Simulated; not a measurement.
## Electronic structure of TiAl in real space

Input file:

```
crystal:
  lattice:
    - [3.1141669331, 0.0, 0.0]
    - [0.0, 3.1141669331, 0.0]
    - [0.0, 0.0, 3.1141669331]
  atoms:
    - { symbol: Ti, position: [0.0, 0.0, 0.0] }
    - { symbol: Al, position: [0.5, 0.5, 0.5] }
hamiltonian:
  xc: pbe0
  pseudopotentials: { kind: paw }
kpoints:
  mp_grid: { grid: [6, 6, 6] }
scf:
  occupations: { method: fermi_dirac, width: 0.05 }
output:
  forces: true
  stress: true
  eigenvalues: true
  write_density: true
  write_potential: true
  elf: true
  volumetric_format: npy
```

Below, planes, directions and counts refer to the conventional cell (a = 3.11 Å, b = 3.11 Å, c = 3.11 Å, α = 90.00°, β = 90.00°, γ = 90.00°).

Space group Pm-3m; a cell that goes back to a database of computed crystals (as listed there, or changed since), not necessarily the ambient phase; computed pressure about 6 GPa in this cell.

Theory: Kohn-Sham DFT of a periodic cell, PBE0, built-in PAW.

The density is the valence pseudo-density of a PAW calculation; it isn't the true density close to the nuclei.

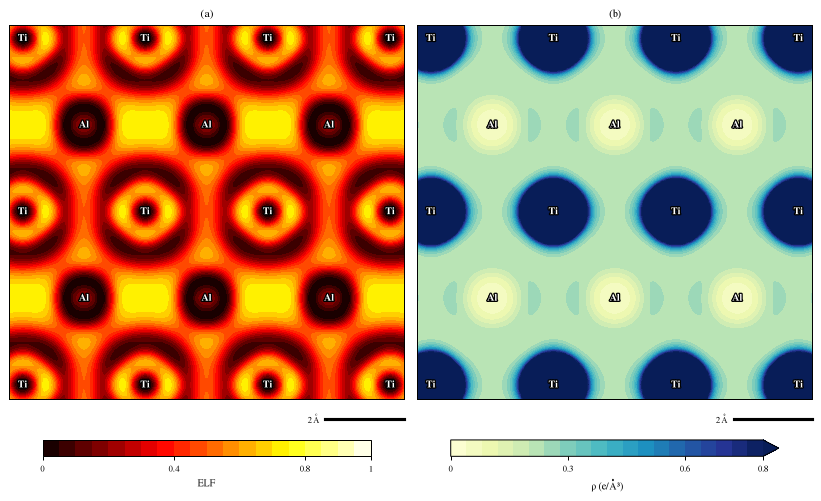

Figure 1. (a) electron localisation function; (b) valence charge density (pseudo) on the (110) plane of the conventional cell.

What do the fields say about this system?

Atoms in the plane: Ti and Al. Ti–Al (2.70 Å): ρ at the midpoint is about 0.21 e/Å³; the ELF is about 0.25 at the midpoint (no localised pair shows between them). Between the atoms the lowest density in this plane is 0.21 e/Å³. The features right at Ti lie inside the PAW spheres, where the map follows smoothed inner orbitals and isn't to be read closely.

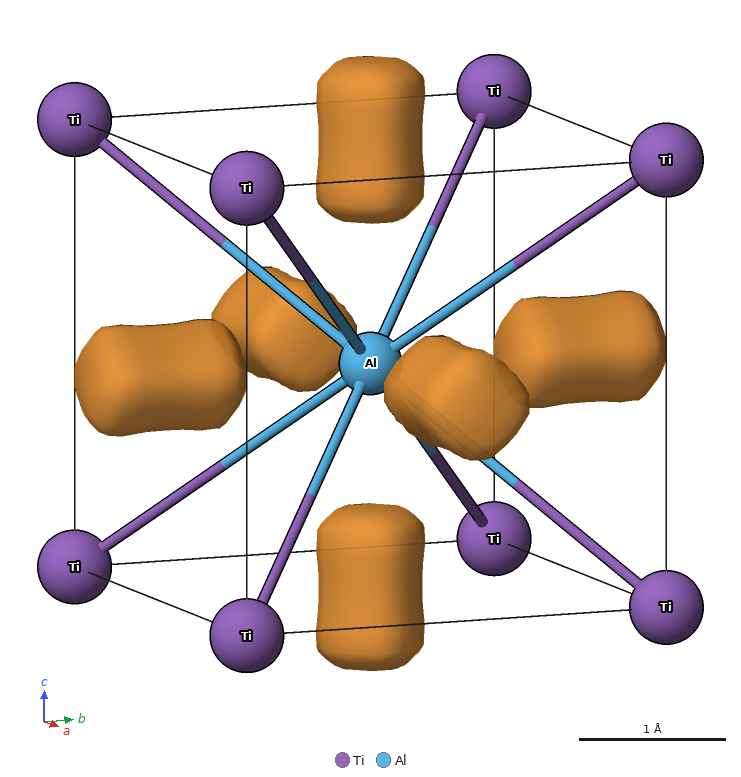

Figure 2. Isosurface of the ELF at 0.7 (orange), seen slightly off an axis. Core shells and regions of very low density are left out. Sticks mark near contacts.

Describe the localisation domains.

The ELF exceeds this value in three pockets between the atoms, centred on no nucleus (multi-centre or interstitial), counted in one cell of 2 atoms. Regions shared between cells count once.

Metal or insulator at this level of theory?

It is gapless in this calculation (a metal or semimetal).

Run time: the PBE0 single point behind this (2 atoms in its input) needed 85 s on one NVIDIA H100 GPU, with 2 threads of AMD EPYC 7R13 (Zen 3). The host was shared, so the time is rough. The program was a development build.
